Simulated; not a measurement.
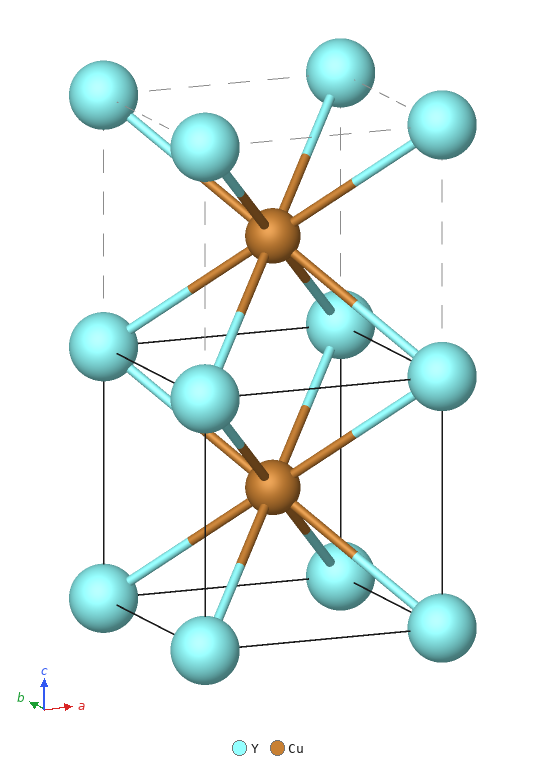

An orthographic ball-and-stick view of the structure, slightly off an axis. The drawing covers 1×1×2 cells, and the solid lines enclose one conventional unit cell.

- This is YCu.
- Space group Pm-3m (No. 221), lattice primitive cubic.
- Type of structure: caesium chloride (CsCl, B2) type.
- Cell content 1 Y, 1 Cu; Z = 1.
- Around each Y lie eight Cu in a cubic arrangement. Cu is linked to eight Y in a cubic arrangement.
- The bonds build a three-dimensional framework.

Starting structure: a structure listed in the Materials Project. Earlier steps of the study may have refined or changed the cell and positions. It was run through an electronic-structure code as a DFT input.

A run of the PBEsol single point behind this (2 atoms in its input) took 1 s of wall time on 2 threads (processor not recorded). The program was a development build.
